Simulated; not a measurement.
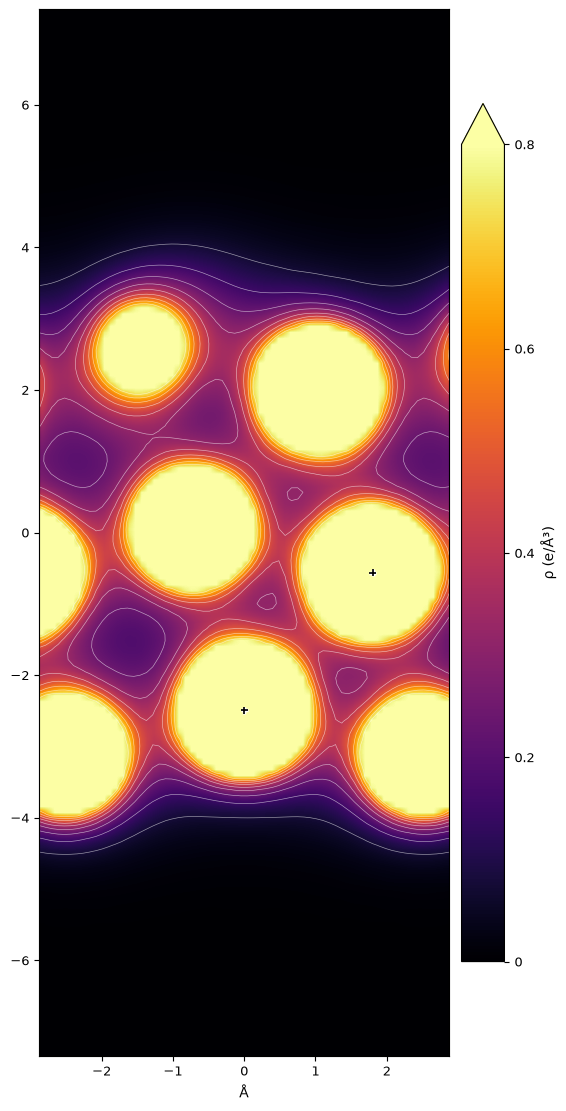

The valence electron density on a plane through atoms (crosses mark nuclei in the plane).

Theory: DFT PBE+D3(BJ), scalar-relativistic, plane waves, PAW.

Candidates:
A. Ru (slab), a = 4.67 Å, b = 5.05 Å, c = 23.43 Å, α = 90.00°, β = 90.00°, γ = 117.57°. Relaxed with some atoms held in place (force components of up to 1.7 eV/Å remain on those); computed without spin polarisation.
B. Mo, a = 3.13 Å, b = 3.13 Å, c = 3.13 Å, α = 90.00°, β = 90.00°, γ = 90.00°. Space group Im-3m; computed without spin polarisation.
C. Mo₁₆CO (slab), a = 5.42 Å, b = 5.42 Å, c = 26.79 Å, α = 90.00°, β = 90.00°, γ = 109.47°. Relaxed with some atoms held in place (force components of up to 0.6 eV/Å remain on those); computed without spin polarisation.

### Which candidate gave the map?

Candidate A: Ru on the (100) plane of the calculation cell, a cut from vacuum to vacuum, which holds Ru. Ru–Ru (2.64 Å): ρ is about 0.42 e/Å³ halfway.

Timing: 3 timed runs behind this needed 9.9 s to 5.1 min of wall time each, on 1 to 4 threads of various Arm Neoverse and Intel Xeon processors. The hosts were shared with other jobs. The program was a development build.
